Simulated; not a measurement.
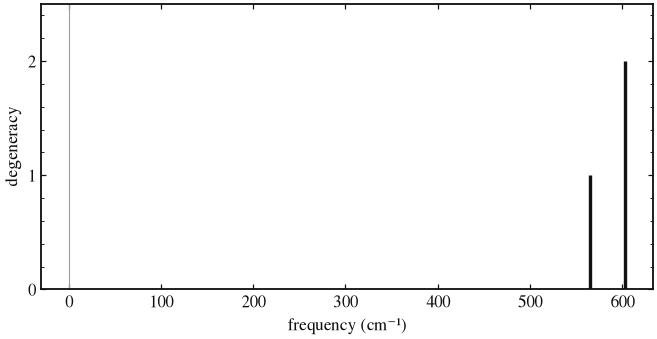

Plotted: zone-centre optical phonon frequencies (the three acoustic modes are left out).

Computed with an electronic-structure code: harmonic phonon frequencies at the zone centre with atoms at rest in the given cell, without the long-range term of polar modes, the three translations left out, imaginary frequencies are negative; plane waves with PAW datasets, Γ-centred k mesh. Level: PBEsol, no spin polarisation.

Q: For which of these solids was it computed?
A. PtSe₂, P-3m1 (No. 164), 19.8 Å³/atom
B. WC, P-6m2 (No. 187), 10.5 Å³/atom
C. Al₃Cu, P4/mmm (No. 123), 14.7 Å³/atom

A: B, WC: modes from 564.6 to 603.2 cm⁻¹. The others give: Al₃Cu, modes from 97.1 to 294.8 cm⁻¹; PtSe₂, modes from 158.4 to 214.6 cm⁻¹.

For Al₃Cu, limits of the calculation: metal sensitive to the k mesh.

For PtSe₂, limits of the calculation: metal sensitive to the k mesh.

For WC, limits of the calculation: metal sensitive to the k mesh.

Timing: 3 timed runs behind this (PBEsol phonon) took 40 s to 4.6 min of wall time each, on one thread of various Arm Neoverse and Intel Xeon processors. The hosts were shared, so the times are rough. The program was a development build.
